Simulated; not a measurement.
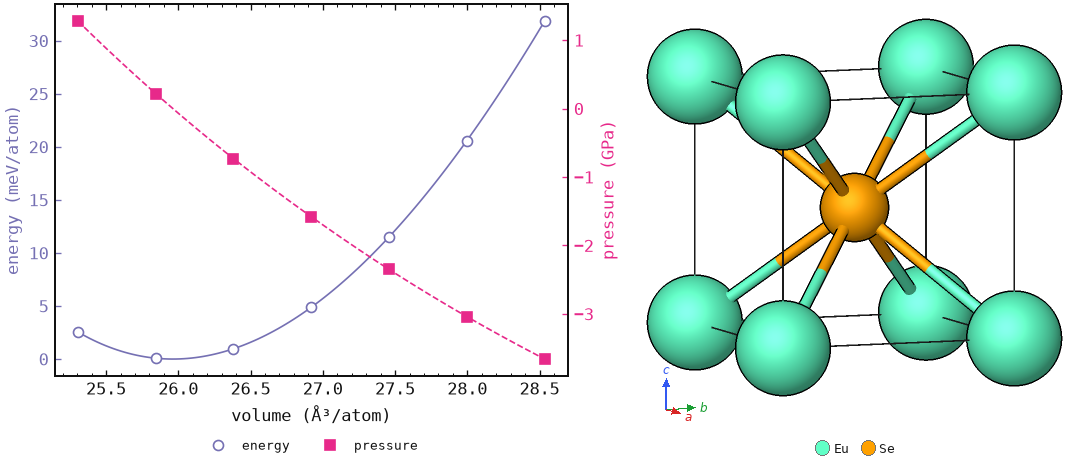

Plotted: energy and pressure against volume for EuSe, space group Pm-3m (No. 221). The conventional cell is drawn beside the plot.

Cell as given: a = 3.776 Å, b = 3.776 Å, c = 3.776 Å, α = 90.00°, β = 90.00°, γ = 90.00°; 2 atoms.

Method: plane-wave DFT, collinear spins; energies at scaled volumes of the given cell, shape and fractions fixed, counted from the fit's minimum, third-order Birch-Murnaghan fit. Level: PBE, collinear spin.

- k mesh: 7×7×7
- occupations: Fermi–Dirac
- smearing width: 0.05 eV
- potentials: built-in PAW
- wave cutoff: 420 eV
- density cutoff: 1680 eV

What equilibrium volume and bulk modulus follow from the curve?

A third-order Birch–Murnaghan fit gives V0 = 25.96 Å³/atom, B0 = 47.1 GPa and B′ = 4.2.

Read off the course of the pressure.

It falls from 1.28 GPa at volume 25.30 Å³/atom to −3.66 GPa at 28.54 Å³/atom, and changes sign near 25.97 Å³/atom.

The PBE equation of state behind this (2 atoms in its input) needed 25 s (wall time) on 2 threads of Arm Neoverse V2. The host was shared with other jobs. The program was a development build.
